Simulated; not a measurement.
# TiO: what the fields show

Input

```
crystal:
  lattice:
    - [0.0, 2.074438375, 2.074438375]
    - [2.074438375, 0.0, 2.074438375]
    - [2.074438375, 2.074438375, 0.0]
  atoms:
    - { symbol: Ti, position: [0.0, 0.0, 0.0] }
    - { symbol: O, position: [0.5, 0.5, 0.5] }
basis:
  ecutwfc: 420
kpoints:
  mp_grid: { grid: [16, 16, 16] }
hamiltonian:
  xc: pbe
scf:
  occupations: { method: gaussian, width: 0.1 }
output:
  forces: true
  stress: true
  eigenvalues: true
  write_density: true
  write_potential: true
  elf: true
  volumetric_format: npy
```

Launched as:

```sh
dft run input.yaml --threads 1 --pin off --max-ram 2560MiB --backend cpu --events-out ev --progress --plain --runs-dir out
```

Below, planes, directions and counts refer to the conventional cell (a = 4.15 Å, b = 4.15 Å, c = 4.15 Å, α = 90.00°, β = 90.00°, γ = 90.00°).

Space group Fm-3m; a structure from a database of computed crystals, not necessarily the ambient phase; changed on purpose from its base cell (volume × 0.91); computed pressure about 26 GPa in this cell; computed without spin polarisation.

These are results of DFT PBE, scalar-relativistic, plane waves, PAW, not measurements.

In a PAW calculation such maps are meaningful between the atoms, not at the nuclei.

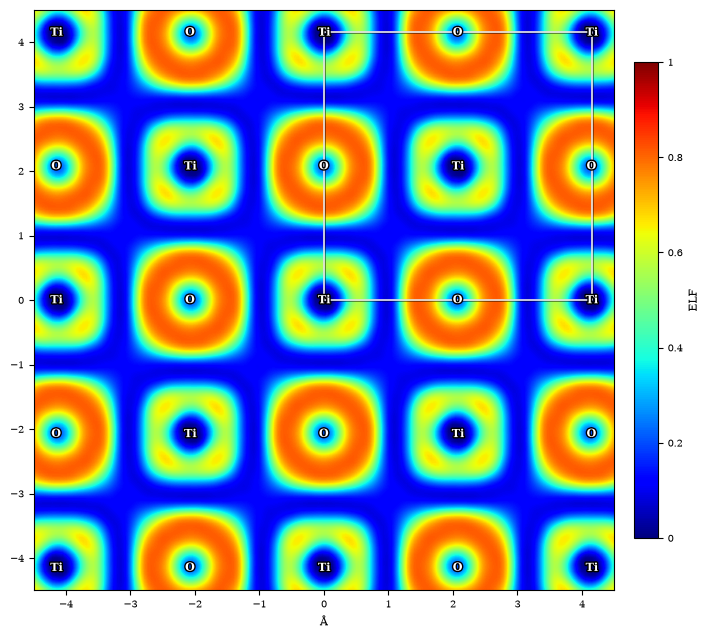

Figure 1. ELF on the (010) plane of the conventional cell.

Question: What does the map show?

Answer:
- Atoms in the plane: Ti and O.
- Ti–O (2.07 Å): the ELF peaks at about 0.80 in the valence shell of O, 0.6 Å from its nucleus, and is about 0.10 at the midpoint: no localised pair shows between them.
- Ti–Ti (2.93 Å): the ELF is about 0.10 at the midpoint: no shared electron pair shows on this line.
- The features right at Ti lie inside the PAW spheres, where the map follows smoothed inner orbitals and isn't to be read closely.

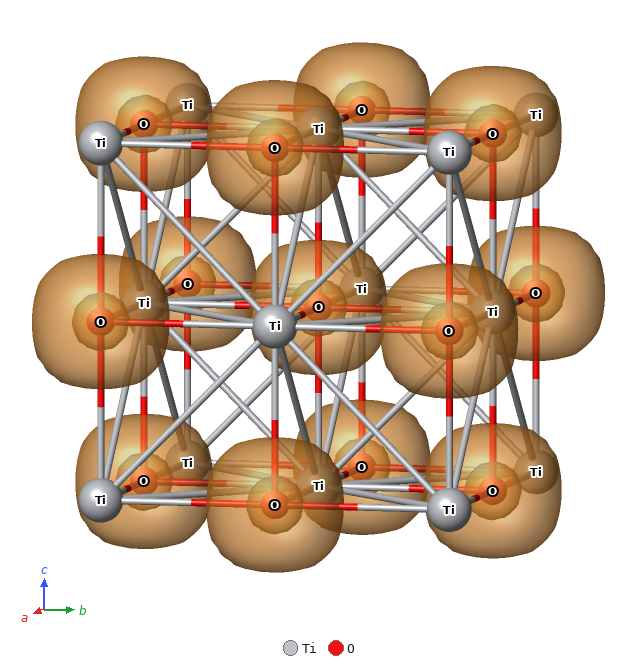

Figure 2. Isosurface of the electron localisation function at 0.65 (orange), seen slightly off an axis. Core shells and regions of very low density are left out. Sticks mark near contacts.

Question: Identify the bonds, lone pairs and shells in this picture.

Answer: The surface consists of four regions wrapped around O (the valence shell of each), counted in one cell of 8 atoms. Regions shared between cells count once.

Question: Metal or insulator at this level of theory?

Answer: It has no gap at the Fermi level in this calculation; for some compounds with open d or f shells that is a failure of the functional, or of the magnetic order tried, and not a property.

Cost: the PBE single point behind this (2 atoms in its input) took 1.6 s of wall time on one thread of Intel Xeon 6975P-C (Granite Rapids), with a peak memory of 0.46 GiB. The host was shared with other jobs. The program was a development build.
